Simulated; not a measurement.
# Gd: what the fields show

```
Gd
1.0
     0.00000    2.58582    2.58582
    -5.17164    0.00000    0.00000
     0.00000   -5.17164    5.17164
Gd
4
Direct
  0.00000 0.00000 0.00000
  0.00000 0.00000 0.50000
  0.50000 0.50000 0.25000
  0.50000 0.50000 0.75000
```

Space group Fm-3m (the run itself found P4/mmm); a cell that goes back to a database of computed crystals (as listed there, or changed since), not necessarily the ambient phase; spin-polarised.

These are results of DFT, PBE, PAW with the program's default frozen-core files, scalar-relativistic, not measurements.

Core electrons are frozen (PAW), and the valence fields are smoothed inside the atomic spheres.

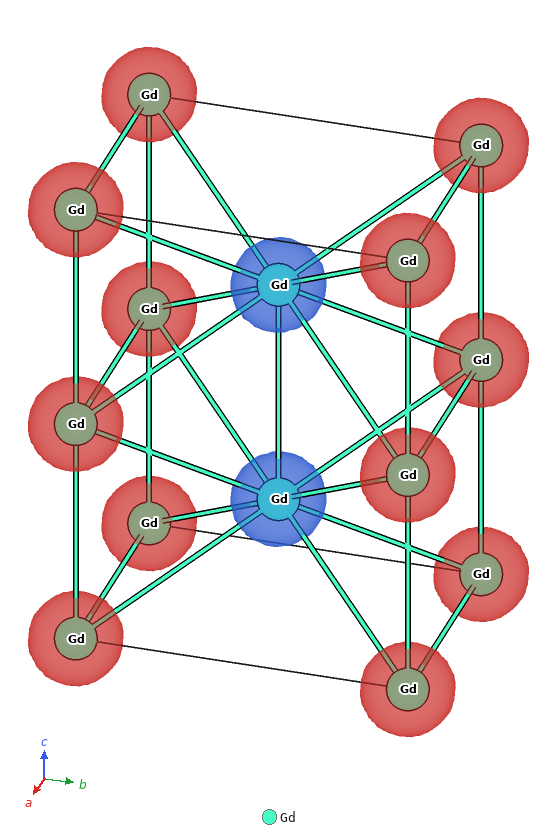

Figure 1. Isosurfaces of the magnetisation density (up minus down) at +1 (red) and −1 e/Å³ (blue), seen at an oblique angle. Sticks mark near contacts.

Q: Which atoms carry the moments, and with what signs?

A: The largest spin moments sit on Gd: +7.2 μB (×2) and −7.2 μB (×2) in one cell of 4 atoms: antiferromagnetic in this solution, which needn't be the ground state, with some nearest magnetic neighbours parallel and some opposed. The cell of the calculation (4 atoms) carries 0.0 μB of net spin moment.

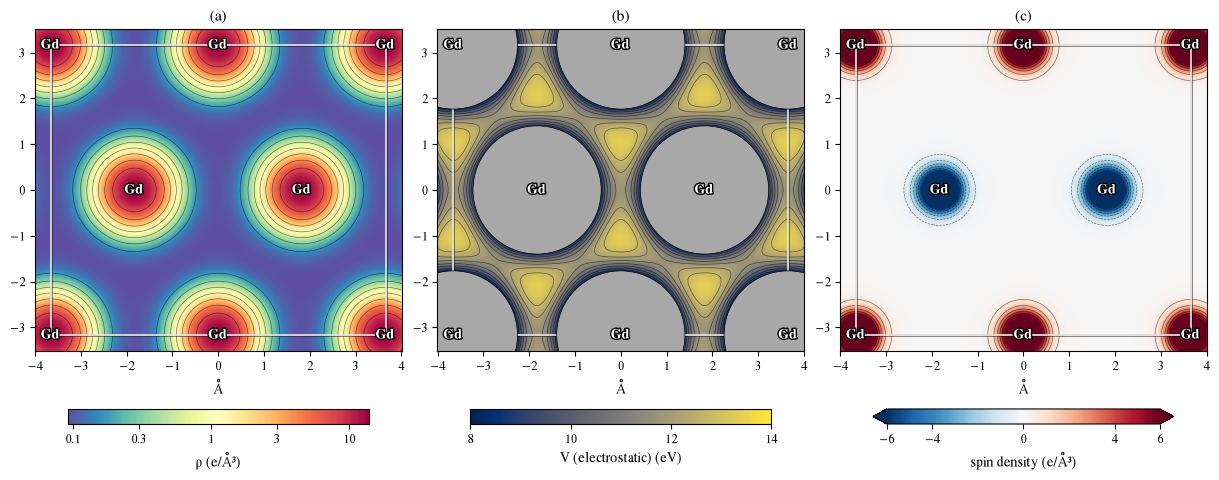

Figure 2. (a) valence charge density (pseudo); (b) electrostatic potential (local pseudopotential plus Hartree) felt by an electron; (c) magnetisation density (up minus down) on the (110) plane of the calculation cell. Grey discs cover the atomic cores in the potential map.

Q: Interpret the plot.

A:
- Atoms in the plane: Gd.
- Gd–Gd (3.66 Å): ρ is about 0.1 e/Å³ halfway.
- Between the atoms the lowest density in this plane is 0.09 e/Å³.
- Outside the cores the potential energy rises away from the atoms and is highest about 2.1 Å from the nearest atoms; its zero is arbitrary.

Q: Does the calculation give a band gap?

A: It is metallic or semimetallic at this level of theory: no gap opens.

The run behind this (4 atoms in its input) took 74 s (wall time) on 2 threads of Arm Neoverse V1, with a peak memory of 0.89 GiB. The command was `dft run input.yaml --threads 2 --pin off --max-ram 6144MiB --backend cpu --events-out ev --progress --plain --runs-dir out`. The host was shared, so the time is rough. The program was a development build.
